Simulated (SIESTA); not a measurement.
**A series of single points on PtS2**

System: PtS2 (P-3m1, 3 atoms in the cell).
Method: Kohn-Sham DFT of a periodic cell, LDA, PseudoDojo 0.4 standard, converted to PSML, no spin polarisation (SIESTA 5.4.2).

The 7 runs differ only in the geometry, by an even scaling of the cell at fixed fractional positions. The structure derives from an entry of the Crystallography Open Database.

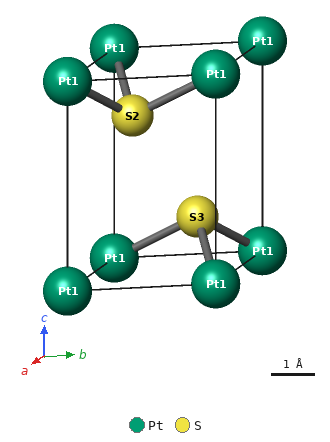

Figure 1. The structure of run 4 (ball-and-stick view of the cell of the calculation, seen slightly off an axis; atoms are numbered from 1 in the order of the input). An atom can appear more than once, as a periodic image.

### Input of run 4
```
SystemName                      PtS2
SystemLabel                     PtS2
NumberOfSpecies                 2
NumberOfAtoms                   3
%block ChemicalSpeciesLabel
  1  78 Pt
  2  16 S
%endblock ChemicalSpeciesLabel

LatticeConstant                 1.0 Ang
%block LatticeVectors
     3.5432000000     0.0000000000     0.0000000000
    -1.7716000000     3.0685012107     0.0000000000
     0.0000000000     0.0000000000     5.0388000000
%endblock LatticeVectors
AtomicCoordinatesFormat         Fractional
%block AtomicCoordinatesAndAtomicSpecies
     0.0000000000     0.0000000000     0.0000000000  1  Pt
     0.6666666667     0.3333333333     0.7730000000  2  S
     0.3333333333     0.6666666667     0.2270000000  2  S
%endblock AtomicCoordinatesAndAtomicSpecies

%block kgrid.MonkhorstPack
    9   0   0  0.0
    0   9   0  0.0
    0   0   5  0.0
%endblock kgrid.MonkhorstPack
XC.Functional                   LDA
XC.Authors                      PW92
PAO.BasisSize                   DZP
PAO.EnergyShift                 0.003 Ry
Mesh.Cutoff                     800 Ry
OccupationFunction              FD
ElectronicTemperature           0.05 eV
MaxSCFIterations                120
SCF.MustConverge                false
SCF.Mixer.Method                Pulay
SCF.Mixer.Weight                0.25
SCF.Mixer.History               8
SCF.DM.Tolerance                5.0e-05
SCF.H.Tolerance                 1.0e-03 eV
WriteForces                     true
Charge.Mulliken                 end
BandLinesScale                  ReciprocalLatticeVectors
%block BandLines
    1    0.000000   0.000000   0.000000  \Gamma
   11    0.500000   0.000000   0.000000  M
    6    0.333333   0.333333   0.000000  K
   13    0.000000   0.000000   0.000000  \Gamma
    7    0.000000   0.000000   0.500000  A
   11    0.500000   0.000000   0.500000  L
    6    0.333333   0.333333   0.500000  H
   13    0.000000   0.000000   0.500000  A
    1    0.500000   0.000000   0.500000  L
    7    0.500000   0.000000   0.000000  M
    1    0.333333   0.333333   0.000000  K
    7    0.333333   0.333333   0.500000  H
%endblock BandLines
%block PAO.Basis
  Pt 5
  n=5 0 2
    2.732 0.000
  n=6 0 2
    7.210 0.000
  n=5 1 2
    3.260 0.000
  n=6 1 1
    7.210
  n=5 2 2
    5.681 0.000
%endblock PAO.Basis
```

Command:
```bash
siesta < PtS2.fdf > PtS2.out 2>&1
```

Lattice vectors (Å) and fractional positions of run 4:
```
   3.543200    0.000000    0.000000
  -1.771600    3.068501    0.000000
   0.000000    0.000000    5.038800
Pt  0.000000  0.000000  0.000000
S   0.666667  0.333333  0.773000
S   0.333333  0.666667  0.227000
```

Run 2 has the same physical settings and fractional positions; its lattice vectors (Å) are:
```
   3.495313    0.000000    0.000000
  -1.747657    3.027030    0.000000
   0.000000    0.000000    4.970700
```

### Results, with one run withheld

```tsv
run	volume per atom (Å³)	free energy per atom, from the lowest run given (meV)	pressure (GPa)	gap on the mesh (eV)
1	17.165	102.03	19.14	0.93
2	17.531	?	?	?
3	17.896	35.36	10.44	0.89
4	18.261	15.86	6.74	0.87
5	18.626	4.37	3.41	0.84
6	18.992	0.00	0.48	0.81
7	19.357	2.00	−2.18	0.79
```

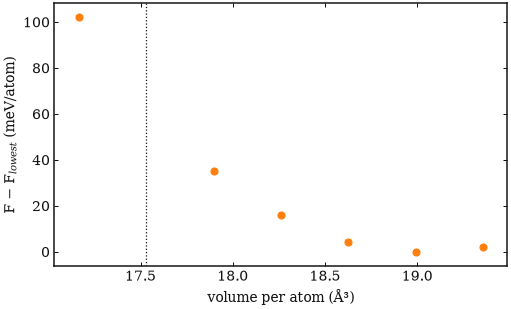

Figure 2. Free energy per atom of the runs given; the dotted line marks run 2.

What should run 2 give?

A cubic polynomial in V^(−2/3) (the Birch–Murnaghan form), fitted to the 6 runs given, misses them by at most 0.02 meV per atom. With x = V^(−2/3) − 0.14369 Å⁻², it reads F = 12.03 + 6947 x + 1.0024e+06 x² + 2.3296e+06 x³ (meV per atom). At run 2 it gives 63.67 meV per atom, and the run itself gives 63.75. The slope of the fit gives a pressure −dF/dV of 14.53 GPa there, and the run prints 14.54 GPa. The fit has its minimum at 19.053 Å³ per atom, where V d²F/dV² gives 144 GPa. Cell shape and fractional positions are held, so this is the stiffness under even scaling; the relaxed bulk modulus wasn't computed and can be far lower in a crystal of layers, chains or molecules like this one. The gap on the mesh goes, without turning, from 0.93 eV in run 1 to 0.79 eV in run 7; run 2 has 0.91 eV. These are gaps of this functional on this mesh, which can miss the band edges; they aren't the measured gap.

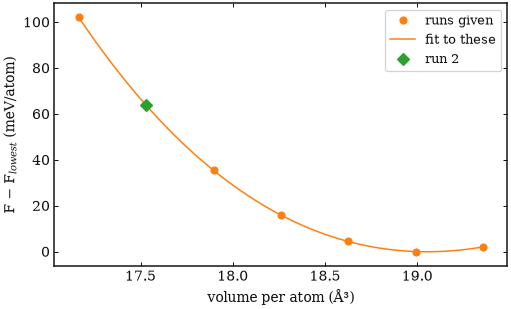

Figure 3. The fit and the withheld run.

### Some lines of the output (run 2)
```
[...]
outcell: Cell volume (Ang**3)        :     52.5921
stepf: Fermi-Dirac step function
siesta: Etot    =     -4145.692587
siesta: FreeEng =     -4145.692587
        iscf     Eharris(eV)        E_KS(eV)     FreeEng(eV)     dDmax    Ef(eV) dHmax(eV)
siesta: E_KS(eV) =            -4157.8956
siesta: E_KS - E_eggbox =     -4157.8956
siesta: Etot    =     -4157.895629
siesta: FreeEng =     -4157.895640
siesta:         Fermi =      -3.892707
siesta: Cell volume =         52.592077 Ang**3
    Orbital volume contribution        =           2.054841 eV
```

Notes: Points of doubt noted for this run: mulliken charges of long orbitals. Spin–orbit coupling is left out, which matters for Pt. With a small basis of atomic orbitals these values can differ much from converged plane-wave results.

Wall time of the runs with 3 atoms in the input: LDA single point (6 runs), 35 to 39 s each on one thread of Arm Neoverse V1; LDA band structure, 1.8 min on one thread of Intel Xeon at 2.5 GHz (Skylake/Cascade Lake). Each time covers all that its run computed. The hosts were shared with other jobs, which can slow a run.
